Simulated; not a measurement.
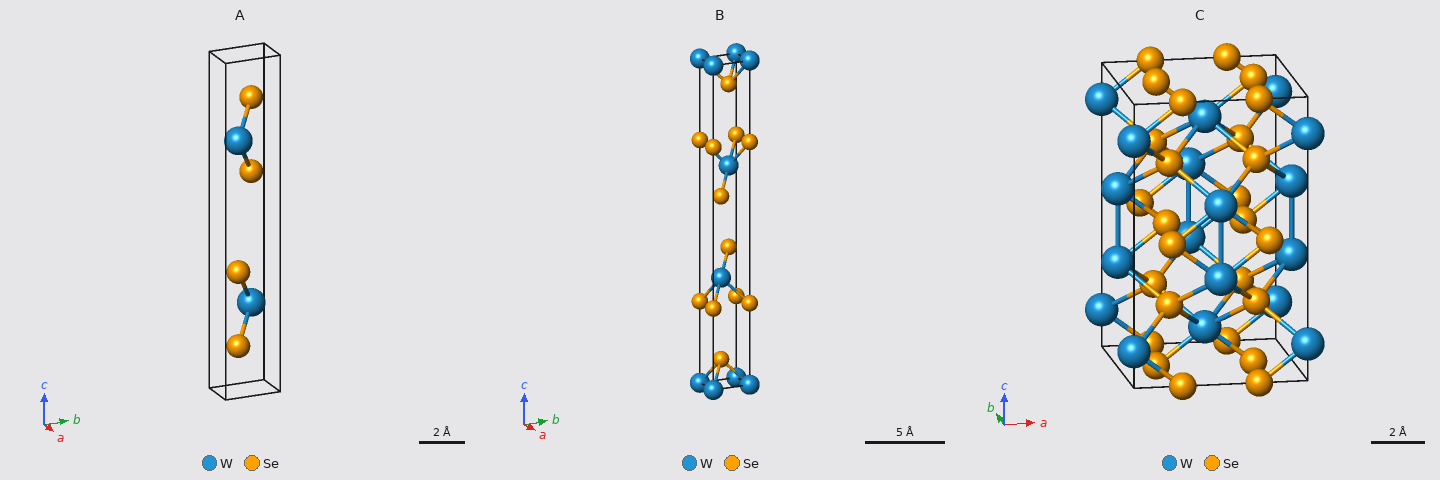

Three structures of WSe₂, each relaxed to rest (conventional cells in solid outline, small ones repeated, each panel with its own scale). Method: DFT PBE, scalar-relativistic, plane waves, PAW, without spin polarisation.

### Give the type and space group of each panel.

A: 2H molybdenite (MoS₂) type, P6_3/mmc; B: cadmium chloride (CdCl₂) type, R-3m; C: 24 atoms a cell on a face-centred orthorhombic lattice, Fmmm.

### Which of these is lowest in energy, and how far above it do the others lie?

A, then B (+254 meV/atom) and C (+714 meV/atom), energies at zero smearing.

### Collect the results in a table.

| panel | structure | E − E(lowest) (meV/atom) | volume (Å³/atom) | gap (eV) |
| --- | --- | --- | --- | --- |
| A | P6_3/mmc | 0 | 24.3 | 1.48 |
| B | R-3m | 254 | 21.9 | metal |
| C | Fmmm | 714 | 21.6 | metal |

Some of these may be structure types tried for this composition rather than known phases, and the most stable form need not be among them. Gaps are taken on the k-mesh, the band path or extra points of each run.

Cost: 3 timed runs behind this (PBE cell relaxation; inputs of 3 to 6 atoms) needed 26 s to 13 min of wall time each, on one thread of AMD EPYC 7R43 (Zen 3) or Intel Xeon at 2.5 GHz (Skylake/Cascade Lake). The hosts were shared with other jobs. The program was a development build.
